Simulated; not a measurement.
## Phonon calculation, with input and output: AgAu (part 1 of 2)

- system: AgAu (R-3m, 2 atoms in the cell)
- method: DFT PBEsol, scalar-relativistic, plane waves, PAW, no spin polarisation

The structure derives from a Materials Project entry. It belongs to a series of runs on one base structure; here: electron-phonon coupling, resistivity and closed forms of Tc. Figures and captions count atoms from 1; the log counts them from 0 in places.

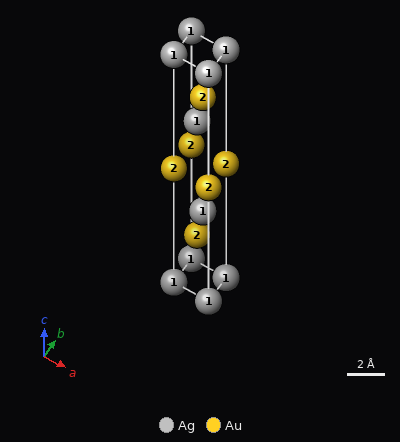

The structure (spheres-only view of the cell 3 times as large as that of the calculation, set on its symmetry axes, seen at an oblique angle; atoms are numbered from 1 in the order of the input).

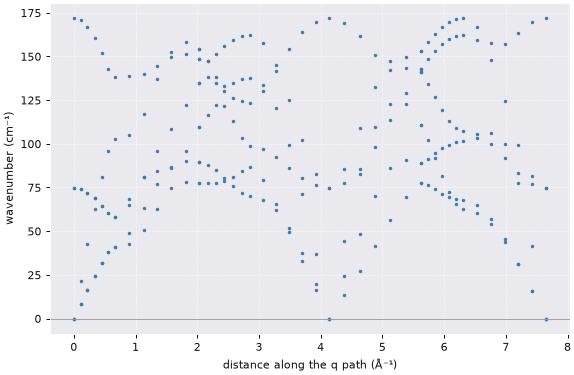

Phonon frequencies along the path of the input (imaginary ones negative). The highest is 172 cm⁻¹; no branch is clearly imaginary on this path.

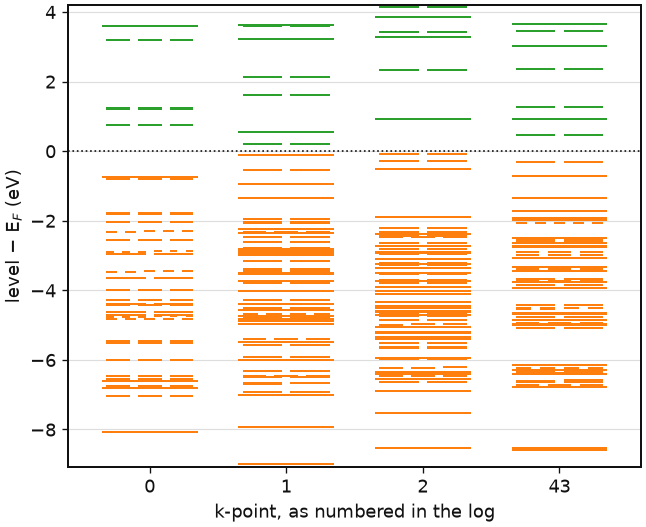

Kohn–Sham levels near the Fermi level (dotted) at the few k-points that the log prints; levels within 0.02 eV of each other stand side by side. The system is metallic on the full mesh.

The input that produced these results follows, with the program's output.

**The input**
```yaml
crystal:
  lattice:
    - [1.4411108058, 0.8320257116, 4.6724888732]
    - [-1.4411108058, 0.8320257116, 4.6724888732]
    - [0.0, -1.6640514233, 4.6724888732]
  atoms:
    - { symbol: Ag, position: [0.0, 0.0, 0.0] }
    - { symbol: Au, position: [0.5, 0.5, 0.5] }
basis:
  ecutwfc: 420
  ecutrho_ratio: 4
kpoints:
  mp_grid: { grid: [14, 14, 14] }
hamiltonian:
  xc: pbesol
scf:
  occupations: { method: methfessel_paxton, width: 0.2 }
output: {}
phonons:
  supercell: [2, 2, 2]
  qpath:
    path:
      - [[0.0, 0.0, 0.0], [0.5, 0.5, 0.5], [0.81219427, 0.18780573, 0.5]]
      - [[0.5, -0.18780573, 0.18780573], [0.5, 0.0, 0.0], [0.0, 0.0, 0.0], [0.34390286, -0.34390286, 0.0]]
      - [[0.65609714, 0.0, 0.34390286], [0.5, 0.0, 0.5], [0.0, 0.0, 0.0]]
    npoints: 6
  electrical_resistivity: { mesh: [28, 28, 28], temperatures: [50, 100, 200, 300, 500] }
  superconductivity: { mesh: [28, 28, 28], eliashberg_equations: false }
```

Launched with:
```bash
dft run input.yaml --threads 8 --pin off --max-ram 15360MiB --backend cpu --events-out ev --progress --plain --runs-dir out
```

**Output**
```
Engine: dft, x86_64-unknown-linux-gnu
Pseudopotentials: kind: paw
Pseudopotential: Ag, paw, valence charge 19, recommended cutoff 420 eV (normal), Ag.paw
Pseudopotential: Au, paw, valence charge 19, recommended cutoff 420 eV (normal), Au.paw
Functional definition: PBEsol
  exchange = pbesol_x
  correlation = pbesol_c
Crystal: 16 atoms, lattice volume = 268.920 Å³
Basis set: ecut = 420 eV, 5287 PW (Γ), exchange–correlation on 144×144×144 points (8 copies of the dense FFT grid, shifted against one another)
Bands: 184, of which v1, the nominal top of the filled ones, is band 152 counted from 1 (151 counted from 0)
Symmetry: 96 space group operations
k-points: 44 of 343
Non-local potential: Ag, projectors of the file, l = 0: 3, l = 1: 2, l = 2: 2, l = 3: 1
Non-local potential: Au, projectors of the file, l = 0: 3, l = 1: 2, l = 2: 2, l = 3: 1
PAW form: soft (Blöchl's): semilocal exchange-correlation on the pseudo side does not see the compensation charge
PAW frozen core: Ag, regenerated for the run's functional, and the local potential with it (the file was generated under x = pbe(κ = 0.804, μ = 0.2195149727645171), c = pbe(β = 0.06672455060314922))
PAW frozen core: Au, regenerated for the run's functional, and the local potential with it (the file was generated under x = pbe(κ = 0.804, μ = 0.2195149727645171), c = pbe(β = 0.06672455060314922))
PAW one-centre angular grid: Ag, 590 points (default); XC on 64 Gauss nodes
PAW one-centre angular grid: Au, 590 points (default); XC on 64 Gauss nodes
Initial density: handed on by an earlier stage of this run
Initial wavefunctions: those handed on with the density
Functional: x = pbesol(κ = 0.804, μ = 0.12345679012345678), c = pbesol(β = 0.046)
SCF iter   1: F=—  HF=-164235.456307 eV  |F-HF|=—  |Δ(HF+E_count)|=         —  Δρ=7.73e-8  dr2=1.89e-11  ethr=1.00e-12  ⟨swp⟩=3.0  Hψ=20126  notcnv=0
preconditioner: auto → Kerker (q_TF=auto, 2.785 Å⁻¹)  [metal: Δε(μ)=0.008 eV  Ē_g=10.930 eV  σ=0.200 eV  W_gap=0.03  n_scr=110 (ndim 8)  ℏωp=30.0 eV  f_vac=0.000  D(μ)=4.20/eV (n_scr^D=22)]
SCF iter   2: F=-164235.456307 eV  HF=-164235.456307 eV  |F-HF|=1.16e-10  |Δ(HF+E_count)|=  5.82e-11  S|Δr|=    0.00e0  Δρ=4.18e-8  dr2=7.70e-12  ethr=1.00e-12  ⟨swp⟩=3.0  Hψ=17875  notcnv=0
SCF 1 converged in 2 iterations: F = -164235.456307 eV  dr2 = 7.70e-12
  greatest PAW one-centre occupation: 1.001 electrons in one spin orbital (limit 2), on the Au atom at site 15 (counted from 0), in its partial waves of l = 0
Crystal: 2 atoms, lattice volume = 33.615 Å³
Basis set: ecut = 420 eV, 663 PW (Γ), exchange–correlation on 72×72×72 points (8 copies of the dense FFT grid, shifted against one another)
Bands: 23, of which v1, the nominal top of the filled ones, is band 19 counted from 1 (18 counted from 0)
Symmetry: 12 space group operations
k-points: 288 of 2744
Initial density: read from a saved state, or passed on in memory by an earlier SCF of this step, an earlier step, the calling program or the single point that the run made first
Initial wavefunctions: pseudopotential atomic-orbital guess
iter 1 solved again at ethr=1.14e-9 eV; its pass at ethr=3.10e-3 eV (dr2=4.33e-7 eV) is discarded
SCF iter   1: F=—  HF=-20529.432040 eV  |F-HF|=—  |Δ(HF+E_count)|=         —  Δρ=1.13e-7  dr2=2.89e-12  ethr=1.14e-9  ⟨swp⟩=4.1  Hψ=47192  notcnv=0
preconditioner: auto → Kerker (q_TF=auto, 2.785 Å⁻¹)  [metal: Δε(μ)=0.008 eV  Ē_g=11.304 eV  σ=0.200 eV  W_gap=0.03  n_scr=16 (ndim 8)  ℏωp=30.0 eV  f_vac=0.000  D(μ)=0.52/eV (n_scr^D=2)]
SCF iter   2: F=-20529.432038 eV  HF=-20529.432038 eV  |F-HF|=3.64e-12  |Δ(HF+E_count)|=   1.48e-6  S|Δr|=    0.00e0  Δρ=7.38e-8  dr2=1.58e-12  ethr=1.00e-12  ⟨swp⟩=4.8  Hψ=19257  notcnv=0
SCF 2 converged in 2 iterations: F = -20529.432038 eV  dr2 = 1.58e-12
  greatest PAW one-centre occupation: 1.001 electrons in one spin orbital (limit 2), on the Au atom at site 1 (counted from 0), in its partial waves of l = 0
phonons: the bands overlap, so this run is a metal and interpolates without the dipole-dipole term. If the crystal is really an insulator or semiconductor, its LO-TO splitting is missing
Symmetry: 2 space group operations
k-points: 100 of 343 (time reversal used)
iter 1 solved again at ethr=1.37e-8 eV; its pass at ethr=3.10e-3 eV (dr2=4.15e-5 eV) is discarded
SCF iter   1: F=—  HF=-164235.455911 eV  |F-HF|=—  |Δ(HF+E_count)|=         —  Δρ=5.10e-5  dr2=2.00e-5  ethr=1.37e-8  ⟨swp⟩=2.2  Hψ=62506  notcnv=0  defer=100
preconditioner: auto → Kerker (q_TF=auto, 2.785 Å⁻¹)  [metal: Δε(μ)=0.008 eV  Ē_g=10.931 eV  σ=0.200 eV  W_gap=0.03  n_scr=110 (ndim 8)  ℏωp=30.0 eV  f_vac=0.000  D(μ)=4.20/eV (n_scr^D=22)]
SCF iter   2: F=—  HF=-164235.456289 eV  |F-HF|=—  |Δ(HF+E_count)|=   3.78e-4  S|Δr|=    0.00e0  Δρ=2.63e-5  dr2=7.20e-6  ethr=6.56e-9  ⟨swp⟩=1.0  Hψ=16038  notcnv=0  defer=100
SCF iter   3: F=—  HF=-164235.456288 eV  |F-HF|=—  |Δ(HF+E_count)|=   1.19e-6  S|Δr|=    0.00e0  Δρ=7.64e-6  dr2=1.07e-6  ethr=2.37e-9  ⟨swp⟩=2.1  Hψ=23237  notcnv=0  defer=100
SCF iter   4: F=—  HF=-164235.456288 eV  |F-HF|=—  |Δ(HF+E_count)|=   1.54e-7  S|Δr|=    0.00e0  Δρ=3.19e-6  dr2=2.94e-8  ethr=3.52e-10  ⟨swp⟩=2.0  Hψ=23703  notcnv=0  defer=100
SCF iter   5: F=—  HF=-164235.456288 eV  |F-HF|=—  |Δ(HF+E_count)|=   5.97e-9  S|Δr|=    0.00e0  Δρ=1.04e-6  dr2=7.84e-9  ethr=9.66e-12  ⟨swp⟩=2.0  Hψ=28078  notcnv=0  defer=100
SCF iter   6: F=—  HF=-164235.456288 eV  |F-HF|=—  |Δ(HF+E_count)|=  4.95e-10  S|Δr|=    0.00e0  Δρ=3.10e-7  dr2=7.04e-10  ethr=2.58e-12  ⟨swp⟩=1.9  Hψ=16492  notcnv=0  defer=100
SCF iter   7: F=—  HF=-164235.456288 eV  |F-HF|=—  |Δ(HF+E_count)|=  8.73e-11  S|Δr|=    0.00e0  Δρ=1.22e-7  dr2=3.91e-11  ethr=1.00e-12  ⟨swp⟩=1.2  Hψ=16058  notcnv=0  defer=100
SCF iter   8: F=—  HF=-164235.456288 eV  |F-HF|=—  |Δ(HF+E_count)|=  2.91e-11  S|Δr|=    0.00e0  Δρ=5.26e-8  dr2=8.39e-12  ethr=1.00e-12  ⟨swp⟩=5.0  Hψ=71158  notcnv=0
SCF iter   9: F=-164235.456288 eV  HF=-164235.456288 eV  |F-HF|=5.82e-11  |Δ(HF+E_count)|=    0.00e0  S|Δr|=    0.00e0  Δρ=1.38e-8  dr2=1.20e-12  ethr=1.00e-12  ⟨swp⟩=4.1  Hψ=58166  notcnv=0
SCF 3 converged in 9 iterations: F = -164235.456288 eV  dr2 = 1.20e-12
  greatest PAW one-centre occupation: 1.001 electrons in one spin orbital (limit 2), on the Au atom at site 13 (counted from 0), in its partial waves of l = 0
iter 1 solved again at ethr=5.28e-8 eV; its pass at ethr=3.10e-3 eV (dr2=1.60e-4 eV) is discarded
SCF iter   1: F=—  HF=-164235.455910 eV  |F-HF|=—  |Δ(HF+E_count)|=         —  Δρ=9.66e-5  dr2=3.59e-5  ethr=5.28e-8  ⟨swp⟩=2.4  Hψ=64691  notcnv=0  defer=100
preconditioner: auto → Kerker (q_TF=auto, 2.785 Å⁻¹)  [metal: Δε(μ)=0.007 eV  Ē_g=10.931 eV  σ=0.200 eV  W_gap=0.03  n_scr=110 (ndim 8)  ℏωp=30.0 eV  f_vac=0.000  D(μ)=4.20/eV (n_scr^D=22)]
SCF iter   2: F=—  HF=-164235.455893 eV  |F-HF|=—  |Δ(HF+E_count)|=   1.66e-5  S|Δr|=    0.00e0  Δρ=5.54e-5  dr2=1.33e-5  ethr=1.18e-8  ⟨swp⟩=1.2  Hψ=16159  notcnv=0  defer=100
SCF iter   3: F=—  HF=-164235.456286 eV  |F-HF|=—  |Δ(HF+E_count)|=   3.93e-4  S|Δr|=    0.00e0  Δρ=8.08e-6  dr2=6.60e-7  ethr=4.37e-9  ⟨swp⟩=2.0  Hψ=25224  notcnv=0  defer=100
SCF iter   4: F=—  HF=-164235.456286 eV  |F-HF|=—  |Δ(HF+E_count)|=   4.78e-8  S|Δr|=    0.00e0  Δρ=4.20e-6  dr2=1.52e-7  ethr=2.17e-10  ⟨swp⟩=2.5  Hψ=23965  notcnv=0  defer=100
SCF iter   5: F=—  HF=-164235.456286 eV  |F-HF|=—  |Δ(HF+E_count)|=   2.33e-8  S|Δr|=    0.00e0  Δρ=1.26e-6  dr2=3.31e-8  ethr=5.00e-11  ⟨swp⟩=2.4  Hψ=25298  notcnv=0  defer=100
SCF iter   6: F=—  HF=-164235.456286 eV  |F-HF|=—  |Δ(HF+E_count)|=   3.58e-9  S|Δr|=    0.00e0  Δρ=4.27e-7  dr2=2.31e-9  ethr=1.09e-11  ⟨swp⟩=1.9  Hψ=19079  notcnv=0  defer=100
SCF iter   7: F=—  HF=-164235.456286 eV  |F-HF|=—  |Δ(HF+E_count)|=  1.46e-10  S|Δr|=    0.00e0  Δρ=2.15e-7  dr2=1.47e-10  ethr=1.00e-12  ⟨swp⟩=2.0  Hψ=22233  notcnv=0  defer=100
SCF iter   8: F=—  HF=-164235.456286 eV  |F-HF|=—  |Δ(HF+E_count)|=    0.00e0  S|Δr|=    0.00e0  Δρ=9.86e-8  dr2=4.69e-11  ethr=1.00e-12  ⟨swp⟩=1.0  Hψ=16036  notcnv=0  defer=100
SCF iter   9: F=-164235.456286 eV  HF=-164235.456286 eV  |F-HF|=0.00e0  |Δ(HF+E_count)|=    0.00e0  S|Δr|=    0.00e0  Δρ=2.25e-8  dr2=3.17e-12  ethr=1.00e-12  ⟨swp⟩=4.2  Hψ=70064  notcnv=0
SCF 4 converged in 9 iterations: F = -164235.456286 eV  dr2 = 3.17e-12
Initial density: superposition of atomic densities (neutral atoms: chi_scale 0, normalization atom), corrected by the library's trained network
SCF iter   1: F=—  HF=-20529.438159 eV  |F-HF|=—  |Δ(HF+E_count)|=         —  Δρ=8.72e-3  dr2=2.45e-2  ethr=1.77e-3  ⟨swp⟩=4.3  Hψ=24005  notcnv=0
preconditioner: auto → Kerker (q_TF=auto, 2.785 Å⁻¹)  [metal: Δε(μ)=0.027 eV  Ē_g=11.249 eV  σ=0.200 eV  W_gap=0.11  n_scr=16 (ndim 8)  ℏωp=30.0 eV  f_vac=0.000  D(μ)=0.53/eV (n_scr^D=2)]
SCF iter   2: F=—  HF=-20529.432594 eV  |F-HF|=—  |Δ(HF+E_count)|=   5.57e-3  S|Δr|=    0.00e0  Δρ=2.56e-3  dr2=1.95e-3  ethr=6.44e-5  ⟨swp⟩=2.7  Hψ=12986  notcnv=0
SCF iter   3: F=—  HF=-20529.432081 eV  |F-HF|=—  |Δ(HF+E_count)|=   5.13e-4  S|Δr|=    0.00e0  Δρ=9.97e-4  dr2=1.97e-4  ethr=5.12e-6  ⟨swp⟩=2.2  Hψ=8638  notcnv=0
SCF iter   4: F=—  HF=-20529.432048 eV  |F-HF|=—  |Δ(HF+E_count)|=   3.34e-5  S|Δr|=    0.00e0  Δρ=1.91e-4  dr2=6.16e-6  ethr=5.18e-7  ⟨swp⟩=2.8  Hψ=12359  notcnv=0
SCF iter   5: F=—  HF=-20529.432043 eV  |F-HF|=—  |Δ(HF+E_count)|=   4.42e-6  S|Δr|=    0.00e0  Δρ=4.67e-5  dr2=4.69e-7  ethr=1.62e-8  ⟨swp⟩=2.9  Hψ=10830  notcnv=0
SCF iter   6: F=—  HF=-20529.432038 eV  |F-HF|=—  |Δ(HF+E_count)|=   4.80e-6  S|Δr|=    0.00e0  Δρ=1.25e-5  dr2=5.17e-8  ethr=1.23e-9  ⟨swp⟩=2.0  Hψ=11681  notcnv=0
SCF iter   7: F=—  HF=-20529.432038 eV  |F-HF|=—  |Δ(HF+E_count)|=   6.69e-9  S|Δr|=    0.00e0  Δρ=2.70e-6  dr2=2.24e-9  ethr=1.36e-10  ⟨swp⟩=2.1  Hψ=9389  notcnv=0
SCF iter   8: F=-20529.432038 eV  HF=-20529.432038 eV  |F-HF|=1.46e-11  |Δ(HF+E_count)|=  2.33e-10  S|Δr|=    0.00e0  Δρ=3.70e-7  dr2=4.08e-11  ethr=1.00e-12  ⟨swp⟩=1.8  Hψ=19440  notcnv=0
SCF 5 converged in 8 iterations: F = -20529.432038 eV  dr2 = 4.08e-11
NSCF: frozen V_eff on 2045 k-points
SCF converged after 2 iterations
Stability not checked: this state was not tested for a lower state beside it, because cold or Methfessel-Paxton smearing, or corrected tetrahedra, fill the levels in a way that the test cannot read (fill_not_monotonic; see scf.lower_state_search)
Free energy (F): -164235.456307 eV
Harris-Foulkes:  -164235.456307 eV  (|F-HF|=1.16e-10)
Internal energy: -164235.461026 eV  (E = F + TS)
E sigma→0 (E₀):  -164235.457487 eV
Entropy (-TS):   0.004720 eV (0.295 meV/atom)
Fermi energy:    19.142590 eV
--- Per-component energies (eV) ---
  E_band       = -3482.951189
  E_kinetic    = 9057.267080
  E_local      = -30855.012075  (includes V_loc(G=0)·N_el)
  E_nonlocal   = 1279.911058
  E_hartree    = 13653.277296
  E_xc         = -3284.213882
  E_vxc        = -4074.626372  (∫ρ·V_xc dr)
  E_paw        = -107201.329900  (= ΣΔE_a)
  E_vpaw       = -6197.059419  (= ΣTr[D̂ρ^β])
  E_aug_tail   = 0.013731  (compensation charges beyond the density's cutoff)
  E_ewald      = -46890.432080
  E_core_change = 5.057745  (= ΣΔE_core)
  E_smearing   = 0.004720  (= −TS)
  E_closure    = 0.000000  (closes the sum)
  Σ components = -164235.456307   (vs F -164235.456307, Δ=0.00e0)
--- Forces (eV/Å), atoms counted from 1 ---
  atom   1  Ag    -0.00000000    -0.00000000     0.00000000
  atom   2  Au    -0.00000000     0.00000000     0.00000000
  atom   3  Ag    -0.00000000    -0.00000000     0.00000000
  atom   4  Au    -0.00000000     0.00000000    -0.00000000
  atom   5  Ag    -0.00000000     0.00000000    -0.00000000
  atom   6  Au    -0.00000000     0.00000000    -0.00000000
  atom   7  Ag    -0.00000000    -0.00000000     0.00000000
  atom   8  Au    -0.00000000     0.00000000    -0.00000000
  atom   9  Ag    -0.00000000    -0.00000000    -0.00000000
  atom  10  Au    -0.00000000     0.00000000    -0.00000000
  atom  11  Ag    -0.00000000     0.00000000     0.00000000
  atom  12  Au    -0.00000000    -0.00000000     0.00000000
  atom  13  Ag    -0.00000000     0.00000000     0.00000000
  atom  14  Au    -0.00000000     0.00000000     0.00000000
  atom  15  Ag    -0.00000000     0.00000000    -0.00000000
  atom  16  Au    -0.00000000    -0.00000000    -0.00000000
  max |Σ_I F_I| component: 1.71e-27 eV/Å
--- Band table (eV; the first three rows and the last of 44) ---
```

Run time: the PBEsol phonon run behind this needed 15 min (wall time) on 8 threads of Intel Xeon at 2.5 GHz (Skylake/Cascade Lake), with a peak memory of 5.6 GiB. The host was shared, so the time is rough. The program was a development build.
